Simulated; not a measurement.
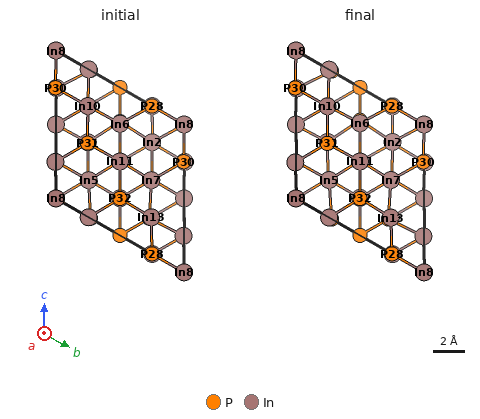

The structure of a defect cell of composition In15P17 (cell charge +2) before (left) and after (right) a relaxation, at one scale.

A ball-and-stick model of the cell of the calculation, seen along the a axis.

Case: P on a In site (a), charge +2, atoms relaxed at the host's cell.

The calculation used an electronic-structure code, DFT PBE, scalar-relativistic, plane waves, PAW. Set-up: plane-wave cutoff 420 eV; k-point mesh 2 × 2 × 2; occupations gaussian; smearing width 0.02 eV; mesh shifted by (0.5, 0.5, 0.5); no spin polarisation; atoms relaxed in a fixed cell; force threshold 0.025 eV/Å; at most 45 steps.

Q: Describe what moved and what it gained.

A: The energy falls by 0.169 eV per cell of the calculation in 3 accepted moves (4 points after the start). The largest force component goes from 0.41 to 0.0017 eV/Å. 1 step only repeated the SCF at the same geometry. The largest moves, 0.089 Å, are those of P atoms. Largest moves by element: P 0.089 Å, In 0.039 Å. The cell stays as it was. Near-neighbour distances that change, for instance: P–P 2.376 → 2.287 Å, In–P 2.645 → 2.695 Å, In–P 2.568 → 2.557 Å, In–P 2.594 → 2.601 Å. Cost: 67 s on 4 threads of Arm Neoverse V2, on a shared host, peak memory 1.7 GiB.

Limits of the set-up: the cell is charged, on a uniform background, and energies carry no finite-size correction.
